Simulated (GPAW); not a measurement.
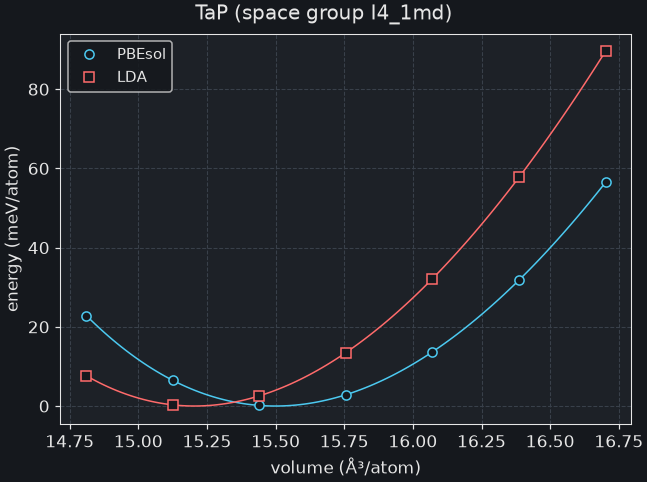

The figure shows the energy against volume, with one curve for each functional, for TaP (space group I4_1md).

Calculation (GPAW 26.7.0): PAW DFT in plane waves, on a grid or in atomic orbitals, no spin polarisation; energies at scaled volumes of the given cell, shape and fractions fixed, counted from the fit's minimum, third-order Birch-Murnaghan fit. All runs: no spin polarisation.

- occupations: Fermi–Dirac
- smearing width: 0.05 eV
- wave cutoff: 600 eV

Settings that differ: PBEsol: k mesh 11×11×11, potentials PAW-data-sets-made-by gpaw-setup-for-the-functional; LDA: k mesh 7×7×7, potentials GPAW-PAW-data-sets-(gpaw-data-1.2.1).

> Order the curves by fitted equilibrium volume, smallest first.

LDA 15.204, PBEsol 15.499 Å³/atom.

> Order the curves by fitted bulk modulus, smallest first.

PBEsol 221.1, LDA 229.7 GPa.

Note: the atomic fractions, and in a volume scan the shape, are frozen while scaling, which makes layered, chain and framework solids too stiff.

Wall times with 4 atoms in the input: LDA equation of state, 7.2 min on 4 MPI ranks of Intel Xeon Platinum 8259CL (Skylake/Cascade Lake); PBEsol equation of state, 17 min on 4 MPI ranks of Arm Neoverse V2. Each time covers all that its run computed. The hosts were shared with other jobs, which can slow a run.
